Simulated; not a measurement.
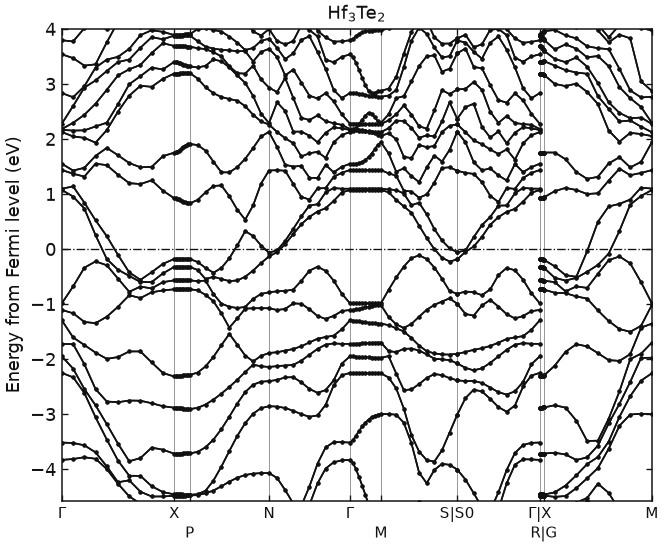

What does this figure show?

Band structure of Hf₃Te₂, space group I4/mmm, 5 atoms in the cell, Hf3Te2 type. Method: DFT PBEsol, spin-orbit coupling, plane waves, PAW, 10×10×10 k mesh, 420 eV cutoff. Energies are counted from the Fermi level.

A metal: 4 spinor bands cross the Fermi level along this path (the two partners of a degenerate pair count as two). Bands cross the Fermi level on Γ–X, P–N, N–Γ, M–S, S0–Γ and G–M, and not on X–P, Γ–M and X–R. At Γ the nearest levels lie 0.99 eV below and 1.07 eV above the Fermi level.

Cost: the PBEsol single point with spin-orbit coupling behind this took 5.5 min of wall time on 8 threads of AMD EPYC 7R43 (Zen 3). Shared host; development build.
